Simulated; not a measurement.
# SrAl2Si2: elastic constants

The task, for SrAl2Si2: tighten the relaxation for response calculations and compute the elastic constants.

Program: an electronic-structure code. Level of theory: DFT PBEsol, scalar-relativistic, plane waves, PAW. These are calculated values, not measurements.

**The experiment to reproduce.**

“Large nonsaturating magnetoresistance, weak anti-localization and non-trivial topological states in SrAl2Si2”, 2022, arxiv:2208.02060 reports, for a powder of SrAl2Si2: lattice constant a 4.19 Å; lattice constant c 7.429 Å.

The runs below are set against these values where they give the same quantity.

## 1. Starting point

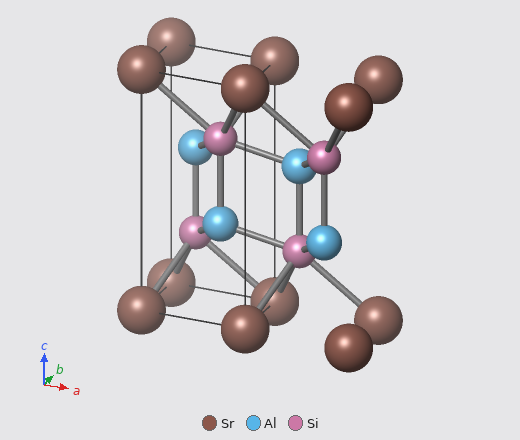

The starting structure, seen slightly off an axis (strontium brown, aluminium blue, silicon pink). 2×1×1 cells are drawn. Atoms on the faces are drawn again on the opposite ones.

As a file:

```cif
data_structure
_symmetry_space_group_name_H-M 'P-3m1'
_symmetry_Int_Tables_number 164
_cell_length_a 4.1753
_cell_length_b 4.1753
_cell_length_c 7.3265
_cell_angle_alpha 90.000
_cell_angle_beta 90.000
_cell_angle_gamma 120.000
_cell_volume 110.61
loop_
_atom_site_label
_atom_site_type_symbol
_atom_site_symmetry_multiplicity
_atom_site_Wyckoff_symbol
_atom_site_fract_x
_atom_site_fract_y
_atom_site_fract_z
_atom_site_occupancy
Sr1 Sr 1 a 0.00000 0.00000 0.00000 1
Al1 Al 2 d 0.66667 0.33333 0.37369 1
Si1 Si 2 d 0.66667 0.33333 0.72644 1
```

It goes back to an entry of the Materials Project.

This cell was relaxed beforehand with the same method: volume 22.12 Å³/atom, gap on the mesh none (metal).

## 2. A stricter relaxation, with the smearing for a metal

Response functions are second derivatives at a minimum, so forces and stress are first brought close to zero on the mesh and occupations that the response runs use.

input.yaml reads:

```yaml
crystal:
  lattice:
    - [4.1752944712, 0.0, 0.0]
    - [-2.0876472356, 3.6159110803, 0.0]
    - [0.0, 0.0, 7.3264544647]
  atoms:
    - { symbol: Sr, position: [0.0, 0.0, 0.0] }
    - { symbol: Al, position: [0.6666666667, 0.3333333333, 0.3736875058] }
    - { symbol: Al, position: [0.3333333333, 0.6666666667, 0.6263124942] }
    - { symbol: Si, position: [0.6666666667, 0.3333333333, 0.7264446755] }
    - { symbol: Si, position: [0.3333333333, 0.6666666667, 0.2735553245] }
basis:
  ecutwfc: 420
kpoints:
  mp_grid: { grid: [12, 12, 6] }
hamiltonian:
  xc: pbesol
scf:
  occupations: { method: fermi_dirac, width: 0.15 }
output:
  forces: true
  stress: true
  eigenvalues: true
relax:
  adjacent_minimum: "off"
  f_tol: 0.001
  max_steps: 60
  cell: { stress_tol: 0.01 }
```

Launch:

```bash
> dft run input.yaml --threads 2 --pin off --max-ram 5120MiB --backend cpu --events-out ev --progress --plain --runs-dir out
```

The log of the run:

```text
Warning: RAYON_NUM_THREADS=2 ignored (pool sized by the plan → 2); use --threads N
Engine: dft, x86_64-unknown-linux-gnu
Pseudopotentials: kind: paw
Pseudopotential: Sr, paw, valence charge 10, recommended cutoff 420 eV (normal), Sr.paw
Pseudopotential: Al, paw, valence charge 3, recommended cutoff 420 eV (normal), Al.paw
Pseudopotential: Si, paw, valence charge 4, recommended cutoff 420 eV (normal), Si.paw
Functional definition: PBEsol
  exchange = pbesol_x
  correlation = pbesol_c
Crystal: 5 atoms, lattice volume = 110.611 Å³
Basis set: ecut = 420 eV, 2119 PW (Γ), exchange–correlation on 60×60×100 points (8 copies of the dense FFT grid, shifted against one another)
Bands: 17, of which v1, the nominal top of the filled ones, is band 12 counted from 1 (11 counted from 0)
Symmetry: 12 space group operations
Space group: P-3m1 (ITA 164), of the structure as read, at distance tolerance 4.8e-5 Å
k-points: 100 of 864
Non-local potential: Sr, projectors of the file, l = 0: 3, l = 1: 2, l = 2: 2
Non-local potential: Al, projectors of the file, l = 0: 2, l = 1: 2, l = 2: 1
Non-local potential: Si, projectors of the file, l = 0: 2, l = 1: 2, l = 2: 2
PAW form: soft (Blöchl's): semilocal exchange-correlation on the pseudo side does not see the compensation charge
PAW frozen core: Sr, regenerated for the run's functional, and the local potential with it (the file was generated under x = pbe(κ = 0.804, μ = 0.2195149727645171), c = pbe(β = 0.06672455060314922))
PAW frozen core: Al, regenerated for the run's functional, and the local potential with it (the file was generated under x = pbe(κ = 0.804, μ = 0.2195149727645171), c = pbe(β = 0.06672455060314922))
PAW frozen core: Si, regenerated for the run's functional, and the local potential with it (the file was generated under x = pbe(κ = 0.804, μ = 0.2195149727645171), c = pbe(β = 0.06672455060314922))
PAW one-centre angular grid: Sr, 110 points (default); XC on 64 Gauss nodes
PAW one-centre angular grid: Al, 110 points (default); XC on 64 Gauss nodes
PAW one-centre angular grid: Si, 110 points (default); XC on 64 Gauss nodes
Initial density: superposition of atomic densities (neutral atoms: chi_scale 0, normalization atom), corrected by the library's trained network
Initial wavefunctions: pseudopotential atomic-orbital guess
Functional: x = pbesol(κ = 0.804, μ = 0.12345679012345678), c = pbesol(β = 0.046)
SCF iter   1: F=—  HF=-5785.837948 eV  |F-HF|=—  |Δ(HF+E_count)|=         —  Δρ=2.96e-3  dr2=1.55e-2  ethr=1.77e-3  ⟨swp⟩=7.8  Hψ=12014  notcnv=0
preconditioner: auto → Kerker (q_TF=auto, 2.115 Å⁻¹)  [metal: Δε(μ)=0.052 eV  Ē_g=6.449 eV  σ=0.150 eV  W_gap=0.09  n_scr=22 (ndim 8)  ℏωp=14.1 eV  f_vac=0.000  D(μ)=0.81/eV (n_scr^D=2)]
SCF iter   2: F=—  HF=-5785.835999 eV  |F-HF|=—  |Δ(HF+E_count)|=   1.95e-3  Δρ=1.79e-3  dr2=6.57e-3  ethr=6.46e-5  ⟨swp⟩=2.5  Hψ=3441  notcnv=0
SCF iter   3: F=—  HF=-5785.834602 eV  |F-HF|=—  |Δ(HF+E_count)|=   1.40e-3  Δρ=3.55e-4  dr2=2.99e-4  ethr=2.74e-5  ⟨swp⟩=2.6  Hψ=2473  notcnv=0
SCF iter   4: F=—  HF=-5785.834590 eV  |F-HF|=—  |Δ(HF+E_count)|=   1.16e-5  Δρ=1.62e-4  dr2=8.45e-5  ethr=1.25e-6  ⟨swp⟩=1.2  Hψ=1784  notcnv=0
SCF iter   5: F=—  HF=-5785.834578 eV  |F-HF|=—  |Δ(HF+E_count)|=   1.23e-5  Δρ=3.37e-5  dr2=4.77e-6  ethr=3.52e-7  ⟨swp⟩=2.7  Hψ=2444  notcnv=0
SCF iter   6: F=—  HF=-5785.834578 eV  |F-HF|=—  |Δ(HF+E_count)|=   1.42e-7  Δρ=8.87e-6  dr2=3.80e-7  ethr=1.99e-8  ⟨swp⟩=2.6  Hψ=2605  notcnv=0
SCF iter   7: F=-5785.834578 eV  HF=-5785.834578 eV  |F-HF|=5.15e-8  |Δ(HF+E_count)|=   1.98e-9  Δρ=3.12e-6  dr2=6.49e-8  ethr=4.17e-10  ⟨swp⟩=6.3  Hψ=8569  notcnv=0
SCF 1 converged in 7 iterations: F = -5785.834578 eV  dr2 = 6.49e-8
relax step   1: F+E_penalty+E_count = -5785.83457805 eV  Δ(F+E_penalty+E_count) = +0.000e0 eV  max|allowed force component| = 2.621e-2 eV/Å  Δτ_max = 0.0000 Å  P = -0.033 GPa  Ω = 110.611 Å³  (7 SCF iters, dr2 threshold 1.00e-7 eV, accepted)
Crystal: 5 atoms, lattice volume = 110.630 Å³
Basis set: ecut = 420 eV, 2095 PW (Γ), exchange–correlation on 60×60×100 points (8 copies of the dense FFT grid, shifted against one another)
Initial density: handed on by an earlier stage of this run
Initial wavefunctions: those handed on with the density
iter 1 solved again at ethr=2.37e-7 eV; its pass at ethr=3.10e-3 eV (dr2=5.69e-5 eV) is discarded
SCF iter   1: F=—  HF=-5785.834704 eV  |F-HF|=—  |Δ(HF+E_count)|=         —  Δρ=1.32e-4  dr2=6.14e-5  ethr=2.37e-7  ⟨swp⟩=2.3  Hψ=11672  notcnv=0
preconditioner: auto → Kerker (q_TF=auto, 2.115 Å⁻¹)  [metal: Δε(μ)=0.018 eV  Ē_g=6.468 eV  σ=0.150 eV  W_gap=0.03  n_scr=22 (ndim 8)  ℏωp=14.1 eV  f_vac=0.000  D(μ)=0.79/eV (n_scr^D=2)]
SCF iter   2: F=—  HF=-5785.834684 eV  |F-HF|=—  |Δ(HF+E_count)|=   2.00e-5  Δρ=7.43e-5  dr2=1.82e-5  ethr=2.37e-7  ⟨swp⟩=1.0  Hψ=1708  notcnv=0
SCF iter   3: F=—  HF=-5785.834680 eV  |F-HF|=—  |Δ(HF+E_count)|=   3.26e-6  Δρ=9.35e-6  dr2=3.49e-7  ethr=7.59e-8  ⟨swp⟩=2.2  Hψ=2107  notcnv=0
SCF iter   4: F=-5785.834680 eV  HF=-5785.834680 eV  |F-HF|=2.66e-9  |Δ(HF+E_count)|=   1.11e-7  Δρ=2.23e-6  dr2=7.42e-9  ethr=2.28e-10  ⟨swp⟩=6.8  Hψ=8879  notcnv=0
SCF 2 converged in 4 iterations: F = -5785.834680 eV  dr2 = 7.42e-9
relax step   2: F+E_penalty+E_count = -5785.83468021 eV  Δ(F+E_penalty+E_count) = -1.022e-4 eV  max|allowed force component| = 3.008e-3 eV/Å  Δτ_max = 0.0029 Å  P = -0.018 GPa  Ω = 110.630 Å³  energy of the carried Pulay correction = -2.735e-6 eV  (4 SCF iters, dr2 threshold 5.48e-8 eV, accepted)
Crystal: 5 atoms, lattice volume = 110.590 Å³
iter 1 solved again at ethr=2.48e-8 eV; its pass at ethr=3.10e-3 eV (dr2=5.96e-6 eV) is discarded
SCF iter   1: F=—  HF=-5785.834702 eV  |F-HF|=—  |Δ(HF+E_count)|=         —  Δρ=2.47e-5  dr2=5.72e-6  ethr=2.48e-8  ⟨swp⟩=2.0  Hψ=11523  notcnv=0
preconditioner: auto → Kerker (q_TF=auto, 2.115 Å⁻¹)  [metal: Δε(μ)=0.020 eV  Ē_g=6.468 eV  σ=0.150 eV  W_gap=0.03  n_scr=22 (ndim 8)  ℏωp=14.1 eV  f_vac=0.000  D(μ)=0.79/eV (n_scr^D=2)]
SCF iter   2: F=—  HF=-5785.834691 eV  |F-HF|=—  |Δ(HF+E_count)|=   1.14e-5  Δρ=1.40e-5  dr2=2.02e-6  ethr=2.38e-8  ⟨swp⟩=1.0  Hψ=1706  notcnv=0
SCF iter   3: F=—  HF=-5785.834690 eV  |F-HF|=—  |Δ(HF+E_count)|=   7.21e-7  Δρ=3.67e-6  dr2=9.54e-8  ethr=8.43e-9  ⟨swp⟩=2.0  Hψ=2030  notcnv=0
SCF iter   4: F=—  HF=-5785.834690 eV  |F-HF|=—  |Δ(HF+E_count)|=   2.18e-8  Δρ=1.33e-6  dr2=3.87e-9  ethr=3.98e-10  ⟨swp⟩=2.0  Hψ=2060  notcnv=0
SCF iter   5: F=-5785.834690 eV  HF=-5785.834690 eV  |F-HF|=2.27e-11  |Δ(HF+E_count)|=  4.46e-11  Δρ=3.95e-7  dr2=3.18e-10  ethr=4.74e-12  ⟨swp⟩=5.0  Hψ=6562  notcnv=0
SCF 3 converged in 5 iterations: F = -5785.834690 eV  dr2 = 3.18e-10
relax step   3: F+E_penalty+E_count = -5785.83469010 eV  Δ(F+E_penalty+E_count) = -9.884e-6 eV  max|allowed force component| = 2.517e-4 eV/Å  Δτ_max = 0.0005 Å  P = +0.000 GPa  Ω = 110.590 Å³  energy of the carried Pulay correction = +2.913e-6 eV  (5 SCF iters, dr2 threshold 1.14e-9 eV, accepted)
Initial wavefunctions: pseudopotential atomic-orbital guess (no wavefunctions were taken with the density)
iter 1 solved again at ethr=3.45e-6 eV; its pass at ethr=3.10e-3 eV (dr2=8.27e-4 eV) is discarded
SCF iter   1: F=—  HF=-5785.834699 eV  |F-HF|=—  |Δ(HF+E_count)|=         —  Δρ=2.68e-6  dr2=4.95e-9  ethr=3.45e-6  ⟨swp⟩=3.2  Hψ=16745  notcnv=0
eigensolver tolerance schedule: the retry pair's looser diagonalisation over-reported the residual by 167065.29 of it (diagonalisation noise at an unbounded share of the residual, at the tolerance the schedule requests for it); recorded, not acted on — ethr = c·dr2/N_el stays at c = 1.0e-1
preconditioner: auto → Kerker (q_TF=auto, 2.115 Å⁻¹)  [metal: Δε(μ)=0.020 eV  Ē_g=6.469 eV  σ=0.150 eV  W_gap=0.03  n_scr=22 (ndim 8)  ℏωp=14.1 eV  f_vac=0.000  D(μ)=0.79/eV (n_scr^D=2)]
SCF iter   2: F=—  HF=-5785.834688 eV  |F-HF|=—  |Δ(HF+E_count)|=   1.04e-5  Δρ=1.31e-6  dr2=1.16e-9  ethr=2.06e-11  ⟨swp⟩=4.6  Hψ=5354  notcnv=0
SCF iter   3: F=—  HF=-5785.834688 eV  |F-HF|=—  |Δ(HF+E_count)|=  1.82e-11  Δρ=9.23e-7  dr2=6.14e-10  ethr=4.82e-12  ⟨swp⟩=1.0  Hψ=1700  notcnv=0
SCF iter   4: F=—  HF=-5785.834688 eV  |F-HF|=—  |Δ(HF+E_count)|=  1.46e-11  Δρ=1.05e-7  dr2=2.69e-11  ethr=2.56e-12  ⟨swp⟩=2.1  Hψ=2908  notcnv=0
SCF iter   5: F=—  HF=-5785.834688 eV  |F-HF|=—  |Δ(HF+E_count)|=  2.73e-12  Δρ=5.01e-8  dr2=4.68e-12  ethr=1.00e-12  ⟨swp⟩=1.0  Hψ=1700  notcnv=0
SCF iter   6: F=-5785.834688 eV  HF=-5785.834688 eV  |F-HF|=9.09e-13  |Δ(HF+E_count)|=  2.73e-12  Δρ=2.25e-8  dr2=5.31e-13  ethr=1.00e-12  ⟨swp⟩=5.8  Hψ=7527  notcnv=0
SCF 4 converged in 6 iterations: F = -5785.834688 eV  dr2 = 5.31e-13
relax step   4: F+E_penalty+E_count = -5785.83468808 eV  Δ(F+E_penalty+E_count) = +2.012e-6 eV  max|allowed force component| = 2.534e-4 eV/Å  Δτ_max = 0.0000 Å  P = -0.000 GPa  Ω = 110.590 Å³  stress off target by 1.53e-3 GPa  SCF on the basis re-selected at this cell (its energy is not comparable with the rows above)  (6 SCF iters)
basis re-selected at this cell: Δ(F+E_penalty+E_count) = +2.012e-6 eV, ΔP = -0.000 GPa vs the last step (what re-selecting the basis moved, of the pressure what is left beyond the Pulay correction that the steps carried, after the strain that the cell walked since its last selection, with what the two solves' SCF thresholds leave and, on support functions, any second-order correction that the steps lacked; it is no measure of the basis error at this ecutwfc). This SCF's stress stands 1.53e-3 GPa from its target on what of the cell is left free (relax.cell.stress_tol is 1.00e-2 GPa) and its largest allowed force component is 2.53e-4 eV/Å (relax.f_tol is 1.00e-3 eV/Å): within both
SCF converged after 6 iterations
Free energy (F): -5785.834688 eV
Harris-Foulkes:  -5785.834688 eV  (|F-HF|=9.09e-13)
Internal energy: -5785.771627 eV  (E = F + TS)
E sigma→0 (E₀):  -5785.803158 eV
Entropy (-TS):   -0.063061 eV (-12.612 meV/atom)
Fermi energy:    6.985263 eV
--- Per-component energies (eV) ---
  E_band       = -71.047171
  E_kinetic    = 371.103222
  E_local      = -774.774971  (includes V_loc(G=0)·N_el)
  E_nonlocal   = 276.444313
  E_hartree    = 211.541309
  E_xc         = -359.596645
  E_vxc        = -313.259592  (∫ρ·V_xc dr)
  E_paw        = -4551.751469  (= ΣΔE_a)
  E_vpaw       = -53.642763  (= ΣTr[D̂ρ^β])
  E_aug_tail   = 0.000008  (compensation charges beyond the density's cutoff)
  E_ewald      = -958.973141
  E_core_change = 0.235747  (= ΣΔE_core)
  E_smearing   = -0.063061  (= −TS)
  E_closure    = -0.000000  (closes the sum)
  Σ components = -5785.834688   (vs F -5785.834688, Δ=0.00e0)
--- Forces (eV/Å), atoms counted from 1 ---
  atom   1  Sr    -0.00000000     0.00000000     0.00000000
  atom   2  Al     0.00000000    -0.00000000     0.00025341
  atom   3  Al    -0.00000000     0.00000000    -0.00025341
  atom   4  Si    -0.00000000    -0.00000000     0.00015654
  atom   5  Si    -0.00000000     0.00000000    -0.00015654
  max |Σ_I F_I| component: 2.78e-17 eV/Å
--- Stress (GPa, compression-positive) ---
        0.000694       0.000000      -0.000000
        0.000000       0.000694      -0.000000
       -0.000000      -0.000000      -0.001528
  P = ⅓ Tr σ = -0.0000 GPa (-0.000 kbar)
--- Band table (eV; the first three rows and the last of 100) ---
  k-point 0: bands = ["-27.9887", "-10.1798", "-9.9882", "-9.9882", "-3.3771", "-1.1001", "2.1468", "5.6752", "5.6752", "6.8833", "7.2654", "7.2654", "7.8876", "8.1648", "9.2588", "9.2588", "9.6483"]
  k-point 1: bands = ["-27.9887", "-10.1805", "-9.9882", "-9.9882", "-3.3269", "-1.2524", "2.4219", "5.7205", "5.7205", "6.4278", "7.1031", "7.1031", "7.4422", "8.8501", "9.2074", "9.2074", "9.7127"]
  k-point 2: bands = ["-27.9887", "-10.1819", "-9.9882", "-9.9882", "-3.2100", "-1.5435", "3.0812", "5.4459", "5.8359", "5.8359", "6.8030", "6.8030", "7.3782", "8.9946", "8.9946", "9.1323", "10.3069"]
  k-point 99: bands = ["-27.9716", "-10.1650", "-10.1650", "-10.1034", "-0.8744", "-0.8744", "1.9464", "1.9464", "2.9829", "4.1498", "5.2309", "5.2309", "8.4572", "8.4572", "10.1974", "11.3012", "11.8176"]
--- Relaxed structure (3 steps of the walk, 3 accepted, 1 SCFs on fresh bases) ---
  F+E_penalty+E_count = -5785.83468808 eV   max|allowed force component| = 2.534e-4 eV/Å   (the final SCF, on the basis selected at the relaxed cell)
  cell:  # Å, volume = 110.5905 Å³
    - [4.176831238864955, 1.072114906174389e-32, -2.9651156809737075e-19]
    - [-2.0884156194324777, 3.6172419601774806, 1.4825578404868614e-19]
    - [-5.202934827516056e-19, -1.0973997895368866e-32, 7.319699344164895]
  atoms:
    - { symbol: Sr, position: [5.112189424282098e-35, 7.456770540672547e-35, 0.0] }
    - { symbol: Al, position: [0.6666666666666667, 0.33333333333333337, 0.37360358350741507] }
    - { symbol: Al, position: [0.33333333333333337, 0.6666666666666667, 0.626396416492585] }
    - { symbol: Si, position: [0.6666666666666667, 0.33333333333333337, 0.7261297048516074] }
    - { symbol: Si, position: [0.33333333333333337, 0.6666666666666667, 0.27387029514839245] }
```

It took 74 s on 2 threads of AMD EPYC (Zen 3), shared host; peak memory 0.52 GiB.

The steps of the relaxation:

| step | energy from step 1 (eV/cell) | largest force component (eV/Å) | pressure (GPa) | volume (Å³) |
| --- | --- | --- | --- | --- |
| 1 | 0.0000 | 0.0262 | -0.03 | 110.61 |
| 2 | -0.0001 | 0.0030 | -0.02 | 110.63 |
| 3 | -0.0001 | 0.0003 | 0.00 | 110.59 |
| 4 | -0.0001 | 0.0003 | 0.00 | 110.59 |

Step 1 is the start. Step 4 repeats the geometry before it on a plane-wave basis chosen anew for that cell, so its energy need not be comparable with the rows above.

|  | before | after | change |
| --- | --- | --- | --- |
| a (Å) | 4.175 | 4.177 | 0.0 % |
| b (Å) | 4.175 | 4.177 | 0.0 % |
| c (Å) | 7.326 | 7.320 | -0.1 % |
| volume (Å³/atom) | 22.12 | 22.12 | 0.0 % |
| shortest distance (Å) | 2.520 | 2.520 | 0.0 % |
| space group (0.01 Å) | P-3m1 | P-3m1 | same |

Forces and stress were held to the start's 12 operations: a distortion of lower symmetry was not tested.

[end of part 1 of 2]
